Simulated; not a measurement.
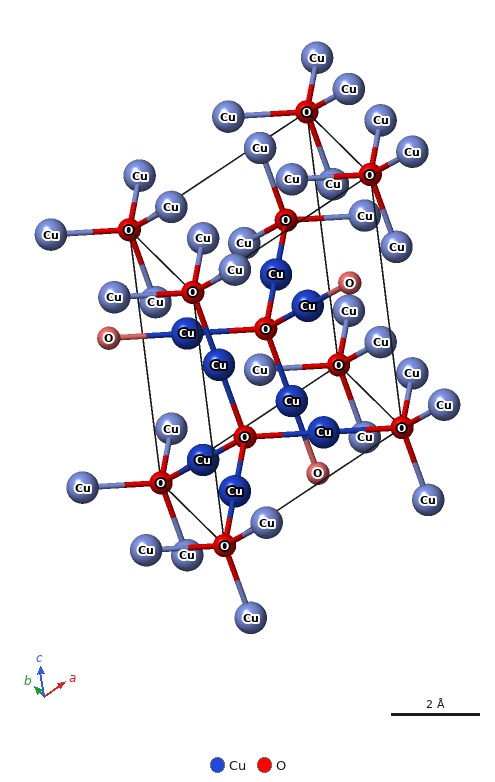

Figure 1. The input geometry (ball-and-stick view of the cell of the calculation, seen slightly off an axis; neighbours outside the cell are drawn fainter). An atom can appear more than once, as a periodic image. Near neighbours in the periodic cell (some may lie outside the picture): Cu has 2 O at 1.85 Å; O has 4 Cu at 1.85 Å.

**Single-point calculation, with input and output: Cu₂O**

- system: Cu₂O (12 atoms in the cell)
- method: DFT r2SCAN+U, scalar-relativistic, plane waves, PAW, Ueff = 4 eV on Cu d, no spin polarisation

The structure derives from an entry of the Crystallography Open Database. It belongs to a series of runs on one base structure; here: band edges sought over the zone.

Input file
```yaml
crystal:
  lattice:
    - [-4.2739536401, 4.2739536401, 0.0]
    - [0.0, 4.2739536401, -4.2739536401]
    - [-4.2739536401, 0.0, -4.2739536401]
  atoms:
    - { symbol: Cu, position: [0.625, 0.625, 0.125] }
    - { symbol: Cu, position: [0.125, 0.125, 0.625] }
    - { symbol: Cu, position: [0.125, 0.625, 0.625] }
    - { symbol: Cu, position: [0.625, 0.125, 0.125] }
    - { symbol: Cu, position: [0.625, 0.125, 0.625] }
    - { symbol: Cu, position: [0.125, 0.625, 0.125] }
    - { symbol: Cu, position: [0.625, 0.625, 0.625] }
    - { symbol: Cu, position: [0.125, 0.125, 0.125] }
    - { symbol: O, position: [0.0, 0.0, 0.0] }
    - { symbol: O, position: [0.5, 0.5, 0.5] }
    - { symbol: O, position: [0.75, 0.75, 0.75] }
    - { symbol: O, position: [0.25, 0.25, 0.25] }
basis:
  ecutwfc: 500
kpoints:
  mp_grid: { grid: [6, 6, 6] }
  band_path: { path: [VBM, CBM], npoints: 2 }
hamiltonian:
  xc: r2scan
  hubbard: { sites: [{ species: Cu, l: d, u_eff: 4.0 }] }
scf:
  occupations: { method: gaussian, width: 0.02 }
output:
  forces: true
  stress: true
  eigenvalues: true
checkpoint:
  read: start.run
  write: ck
  compress: false
  write_wavefunctions: false
  write_every: 100000
```

Run on 2 threads of AMD EPYC (Zen 5), 32 GiB of memory available, shared host.

Run as:
```bash
dft run input.yaml --threads 2 --pin off --max-ram 5120MiB --backend cpu --events-out ev --progress --plain --runs-dir out
```

Output
```
Cu: projections on atomic orbitals take those of the free atom [Ne] 3s2 3p6 3d10 4s1, of charge +0.00 (hamiltonian.pseudopotentials.projection_atoms); the dataset's partial waves leave at most 2.0e-6 of an orbital's norm unspanned inside its sphere
O: projections on atomic orbitals take those of the free atom [He] 2s2 2p4, of charge +0.00 (hamiltonian.pseudopotentials.projection_atoms); the dataset's partial waves leave at most 1.9e-8 of an orbital's norm unspanned inside its sphere
Engine: dft, x86_64-unknown-linux-gnu
Pseudopotentials: kind: paw
Pseudopotential: Cu, paw, valence charge 19, recommended cutoff 500 eV (meta_gga), Cu.paw
Pseudopotential: O, paw, valence charge 6, recommended cutoff 500 eV (meta_gga), O.paw
Functional definition: r2SCAN
  parameter k0 = 0.174
  parameter k1 = 0.065
  parameter a1 = 4.9479
  exchange = r2scan_x(k0 = k0, k1 = k1, a1 = a1)
  correlation = r2scan_c
Crystal: 12 atoms, lattice volume = 156.142 Å³
Basis set: ecut = 500 eV, 3839 PW (Γ), exchange–correlation on 180×180×180 points (64 copies of the dense FFT grid, shifted against one another)
Bands: 106, of which v1, the nominal top of the filled ones, is band 88 counted from 1 (87 counted from 0)
Symmetry: 96 space group operations
Space group: Pn-3m (ITA 224), of the structure as read, at distance tolerance 5.4e-5 Å
k-points: 16 of 216
Non-local potential: Cu, projectors of the file, l = 0: 3, l = 1: 2, l = 2: 3, l = 3: 1
Non-local potential: O, projectors of the file, l = 0: 2, l = 1: 2, l = 2: 1
PAW form: soft (Blöchl's): semilocal exchange-correlation on the pseudo side does not see the compensation charge
PAW frozen core: Cu, regenerated for the run's functional (the file was generated under x = pbe(κ = 0.804, μ = 0.2195149727645171), c = pbe(β = 0.06672455060314922))
PAW frozen core: O, regenerated for the run's functional (the file was generated under x = pbe(κ = 0.804, μ = 0.2195149727645171), c = pbe(β = 0.06672455060314922))
PAW one-centre angular grid: Cu, 590 points (default); XC on 160 Gauss nodes
PAW one-centre angular grid: O, 302 points (default); XC on 160 Gauss nodes
Initial density: read from a saved state, or passed on in memory by an earlier SCF of this step, an earlier step, the calling program or the single point that the run made first
Initial wavefunctions: pseudopotential atomic-orbital guess
Functional: x = r2scan, c = r2scan; τ floored in thin density (d = 2e-4 eV/Å³)
iter 1 solved again at ethr=9.60e-8 eV; its pass at ethr=3.10e-3 eV (dr2=1.69e-4 eV) is discarded
SCF iter   1: F=—  HF=-55315.398705 eV  |F-HF|=—  |Δ(HF+E_count)|=         —  Δρ=6.23e-7  dr2=4.32e-10  dr2_τ=4.30e-11  ethr=9.60e-8  ⟨swp⟩=3.2  Hψ=10177  notcnv=0
eigensolver tolerance schedule: the retry pair's looser diagonalisation over-reported the residual by 391233.32 of it (diagonalisation noise at an unbounded share of the residual, at the tolerance the schedule requests for it); recorded, not acted on — ethr = c·dr2/N_el stays at c = 1.0e-1
preconditioner: auto → Resta (q_TF=auto, 2.783 Å⁻¹)  ε∞=8.4  [insulator: Δε(μ)=1.005 eV  Ē_g=11.530 eV  σ=0.020 eV  W_gap=1.00  n_scr=58 (ndim 8)  ℏωp=31.4 eV  f_vac=0.030  D(μ)=0.00/eV (n_scr^D=0)  ε∞_Penn≈8.4]
SCF iter   2: F=—  HF=-55315.398855 eV  |F-HF|=—  |Δ(HF+E_count)|=   1.50e-4  Δρ=6.81e-7  dr2=3.91e-10  dr2_τ=1.61e-11  ethr=1.00e-12  ⟨swp⟩=6.2  Hψ=7022  notcnv=0
SCF iter   3: F=-55315.398855 eV  HF=-55315.398855 eV  |F-HF|=1.46e-11  |Δ(HF+E_count)|=  8.73e-11  Δρ=2.03e-7  dr2=4.04e-11  dr2_τ=4.40e-12  ethr=1.00e-12  ⟨swp⟩=1.6  Hψ=3671  notcnv=0
SCF 1 converged in 3 iterations: F = -55315.398855 eV  dr2 = 4.04e-11
  greatest PAW one-centre occupation: 1.000 electrons in one spin orbital (limit 2), on the Cu atom at site 7 (counted from 0), in its partial waves of l = 0
NSCF: frozen V_eff on 16 k-points
NSCF: frozen V_eff on 16 k-points
NSCF: frozen V_eff on 8 k-points
NSCF: frozen V_eff on 2 k-points
NSCF: frozen V_eff on 2 k-points
NSCF: frozen V_eff on 2 k-points
NSCF: frozen V_eff on 2 k-points
NSCF: frozen V_eff on 3 k-points
SCF converged after 3 iterations
Free energy (F): -55315.398855 eV
Harris-Foulkes:  -55315.398855 eV  (|F-HF|=1.46e-11)
Internal energy: -55315.398855 eV  (E = F + TS)
E sigma→0 (E₀):  -55315.398855 eV
Fermi energy:    10.401043 eV
--- Per-component energies (eV) ---
  E_band       = -3994.313920
  E_kinetic    = 3098.950432
  E_local      = -39820.604157  (includes V_loc(G=0)·N_el)
  E_nonlocal   = 3436.584564
  E_hartree    = 17465.386738
  E_xc         = -945.580912
  E_vxc        = -1389.845240  (∫ρ·V_xc dr)
  E_hubbard    = 3.789406  (on-site DFT+U / exact-exchange correction)
  E_vhub       = -148.184219  (the Hubbard potential's part of the band-sum identity)
  E_paw        = -14130.864669  (= ΣΔE_a)
  E_vpaw       = -4196.980130  (= ΣTr[D̂ρ^β])
  E_aug_tail   = 0.005172  (compensation charges beyond the density's cutoff)
  E_vtau       = 94.986784  (kinetic-family band-sum trace: ∫τ·v_τ [+ j·A + Jᵃ·Aᵃ] dr)
  E_ewald      = -24420.528800
  E_core_change = -2.536628  (= ΣΔE_core)
  E_smearing   = -0.000000  (= −TS)
  E_closure    = -0.000000  (closes the sum)
  Σ components = -55315.398855   (vs F -55315.398855, Δ=0.00e0)
--- Forces (eV/Å), atoms counted from 1 ---
  atom   1  Cu    -0.00000000    -0.00000000     0.00000000
  atom   2  Cu    -0.00000000    -0.00000000     0.00000000
  atom   3  Cu    -0.00000000     0.00000000    -0.00000000
  atom   4  Cu    -0.00000000    -0.00000000     0.00000000
  atom   5  Cu    -0.00000000    -0.00000000     0.00000000
  atom   6  Cu    -0.00000000     0.00000000     0.00000000
  atom   7  Cu    -0.00000000    -0.00000000     0.00000000
  atom   8  Cu    -0.00000000    -0.00000000     0.00000000
  atom   9  O     -0.00000000     0.00000000     0.00000000
  atom  10  O      0.00000000    -0.00000000    -0.00000000
  atom  11  O     -0.00000000    -0.00000000    -0.00000000
  atom  12  O     -0.00000000    -0.00000000     0.00000000
  max |Σ_I F_I| component: 1.39e-17 eV/Å
--- Stress (GPa, compression-positive) ---
        0.007614       0.000000      -0.000000
        0.000000       0.007614       0.000000
        0.000000      -0.000000       0.007614
  P = ⅓ Tr σ = 0.0076 GPa (0.076 kbar)
--- Band table (eV; the first three rows and the last of 16) ---
  k-point 0: bands = ["-104.7300", "-104.7300", "-104.7300", "-104.7296", "-104.7292", "-104.7285", "-104.7285", "-104.7285", "-60.6529", "-60.6524", "-60.6382", "-60.6382", "-60.6382", "-60.6382", "-60.6382", "-60.6382", "-60.5714", "-60.5714", "-60.5705", "-60.5705", "-60.5705", "-60.5640", "-60.5640", "-60.5640", "-60.5611", "-60.5611", "-60.5610", "-60.5610", "-60.5610", "-60.5606", "-60.5606", "-60.5606", "-10.7130", "-10.5862", "-9.9817", "-9.9103", "2.7184", "2.7184", "2.7184", "2.8932", "2.8932", "2.8932", "4.8154", "4.8154", "4.8154", "5.3645", "5.6647", "5.6647", "5.6647", "5.9142", "5.9142", "6.0276", "6.0276", "6.0276", "6.2338", "6.2338", "6.2338", "6.4656", "6.4656", "6.6309", "6.6309", "6.6309", "6.9476", "6.9476", "7.1566", "7.1566", "7.1566", "7.1793", "7.1793", "7.1793", "7.2332", "7.2332", "7.2332", "7.2425", "7.2425", "7.2425", "7.3202", "7.3202", "7.3788", "7.3788", "7.3788", "8.8015", "9.1894", "9.1894", "9.1894", "9.8985", "9.8985", "9.8985", "10.9031", "12.1892", "12.1892", "13.3883", "13.3883", "13.3883", "15.7989", "15.7989", "15.7989", "18.1582", "18.7904", "19.0246", "19.0246", "19.0246", "20.3444", "20.3444", "20.3444", "21.7125"]
  k-point 1: bands = ["-104.7298", "-104.7297", "-104.7297", "-104.7294", "-104.7292", "-104.7285", "-104.7285", "-104.7285", "-60.6522", "-60.6518", "-60.6389", "-60.6389", "-60.6382", "-60.6382", "-60.6382", "-60.6382", "-60.5710", "-60.5710", "-60.5703", "-60.5703", "-60.5699", "-60.5642", "-60.5642", "-60.5638", "-60.5616", "-60.5616", "-60.5613", "-60.5612", "-60.5610", "-60.5610", "-60.5607", "-60.5607", "-10.6748", "-10.5606", "-10.0170", "-9.9519", "2.7603", "2.7603", "2.8861", "2.9296", "2.9296", "2.9462", "4.6998", "4.6998", "4.7057", "4.9857", "5.3327", "5.3327", "5.6142", "6.0438", "6.0438", "6.0574", "6.0840", "6.0840", "6.3537", "6.3537", "6.4348", "6.5245", "6.5245", "6.6319", "6.6319", "6.6721", "6.9521", "6.9521", "7.1384", "7.1384", "7.1567", "7.1771", "7.1771", "7.2135", "7.2452", "7.2774", "7.2774", "7.3012", "7.3012", "7.3342", "7.3342", "7.3425", "7.3510", "7.3510", "7.3592", "8.8535", "8.9689", "9.1315", "9.1315", "9.5640", "9.5640", "9.8418", "11.1259", "12.6696", "12.6696", "13.3393", "13.5667", "13.5667", "15.3671", "15.7836", "15.7836", "18.2023", "18.9141", "19.1026", "19.1026", "19.3501", "19.3662", "19.3662", "20.5791", "22.4934"]
  k-point 2: bands = ["-104.7294", "-104.7292", "-104.7292", "-104.7290", "-104.7290", "-104.7285", "-104.7285", "-104.7285", "-60.6505", "-60.6501", "-60.6407", "-60.6406", "-60.6382", "-60.6382", "-60.6382", "-60.6382", "-60.5700", "-60.5700", "-60.5698", "-60.5698", "-60.5682", "-60.5646", "-60.5646", "-60.5633", "-60.5633", "-60.5629", "-60.5629", "-60.5618", "-60.5610", "-60.5610", "-60.5609", "-60.5609", "-10.5775", "-10.5009", "-10.0991", "-10.0520", "2.8674", "2.8674", "2.9923", "2.9923", "3.1482", "3.3310", "4.2212", "4.3941", "4.5354", "4.5354", "4.8896", "4.8896", "5.8461", "6.0804", "6.1507", "6.1507", "6.2058", "6.2058", "6.5403", "6.5403", "6.5556", "6.6108", "6.6108", "6.6492", "6.6492", "6.7877", "6.9173", "6.9173", "7.0361", "7.0361", "7.0393", "7.0393", "7.0647", "7.1182", "7.2439", "7.2439", "7.2490", "7.2490", "7.2532", "7.2903", "7.5373", "7.5373", "7.5894", "7.5894", "7.7038", "8.4283", "8.9994", "8.9994", "9.0976", "9.0976", "9.1114", "9.6745", "11.7140", "13.0925", "13.4848", "13.4848", "13.9375", "13.9375", "15.0522", "15.8694", "15.8694", "16.8086", "17.7054", "17.7054", "19.7046", "19.7046", "20.3305", "20.8021", "21.2602", "22.5615"]
  k-point 15: bands = ["-104.7289", "-104.7289", "-104.7288", "-104.7288", "-104.7285", "-104.7285", "-104.7281", "-104.7281", "-60.6456", "-60.6456", "-60.6455", "-60.6455", "-60.6382", "-60.6382", "-60.6381", "-60.6381", "-60.5682", "-60.5682", "-60.5679", "-60.5679", "-60.5666", "-60.5666", "-60.5665", "-60.5665", "-60.5631", "-60.5631", "-60.5630", "-60.5630", "-60.5617", "-60.5617", "-60.5614", "-60.5614", "-10.3178", "-10.3178", "-10.3110", "-10.3110", "3.0030", "3.0030", "3.2430", "3.2430", "3.7783", "3.7783", "3.8417", "3.8417", "4.1353", "4.1353", "4.3359", "4.3359", "6.3129", "6.3129", "6.3946", "6.3946", "6.4128", "6.4128", "6.4528", "6.4528", "6.6226", "6.6226", "6.6820", "6.6820", "6.6996", "6.6996", "6.7462", "6.7462", "6.8993", "6.8993", "7.0157", "7.0157", "7.0659", "7.0659", "7.1260", "7.1260", "7.1467", "7.1467", "7.2135", "7.2135", "7.5905", "7.5905", "7.8537", "7.8537", "8.2618", "8.2618", "8.2914", "8.2914", "9.2909", "9.2909", "9.4317", "9.4317", "12.8823", "12.8823", "12.9633", "12.9633", "14.7135", "14.7135", "14.9923", "14.9923", "18.0331", "18.0331", "18.3723", "18.3723", "18.4420", "18.4420", "18.8285", "18.8285", "21.5941", "21.5941"]
Occupation matrices written to [file]
```

Results in brief

- outcome: converged
- space group (tolerance 0.01 Å): Pn-3m (224)
- electrons treated: 176
- free energy: −55315.3989 eV
- Fermi energy: 10.401 eV
- gap on the k-point mesh: 1.00 eV
- gap on the band path: 1.00 eV
- pressure: 0.01 GPa
- largest force (length of the vector): under 0.001 eV/Å
- wall time: 16 s (CPU time 31 s)
- peak memory: 1.2 GiB
